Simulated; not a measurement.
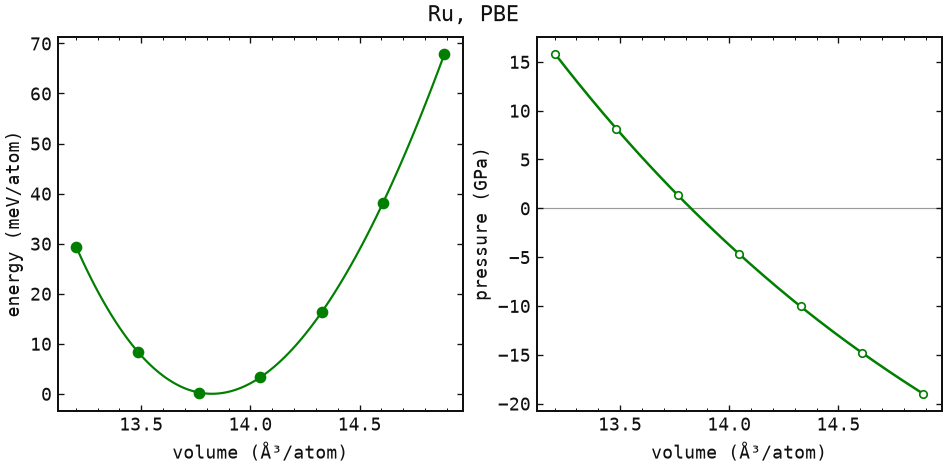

The plot gives the computed energy and pressure against volume for Ru, space group Fm-3m (No. 225).

Cell as given: a = 2.708 Å, b = 2.708 Å, c = 2.708 Å, α = 60.00°, β = 60.00°, γ = 60.00°; 1 atom.

Computed with an electronic-structure code: plane-wave DFT, no spin polarisation; energies at scaled volumes of the given cell, shape and fractions fixed, counted from the fit's minimum, third-order Birch-Murnaghan fit. Level: PBE.

k mesh 12×12×12; occupations Fermi–Dirac; smearing width 0.05 eV; potentials built-in PAW; wave cutoff 420 eV; density cutoff 1680 eV.

Give the values behind the plot as a table.

| volume (Å³/atom) | energy (meV/atom) | pressure (GPa) |
| --- | --- | --- |
| 13.20 | 29.30 | 15.80 |
| 13.48 | 8.44 | 8.14 |
| 13.76 | 0.24 | 1.34 |
| 14.05 | 3.30 | −4.69 |
| 14.33 | 16.31 | −10.05 |
| 14.61 | 38.18 | −14.79 |
| 14.89 | 67.88 | −19.00 |

Cost: the PBE equation of state behind this took 6.8 s (wall time) on one thread of Arm Neoverse V2. The host was shared, so the time is rough. The program was a development build.
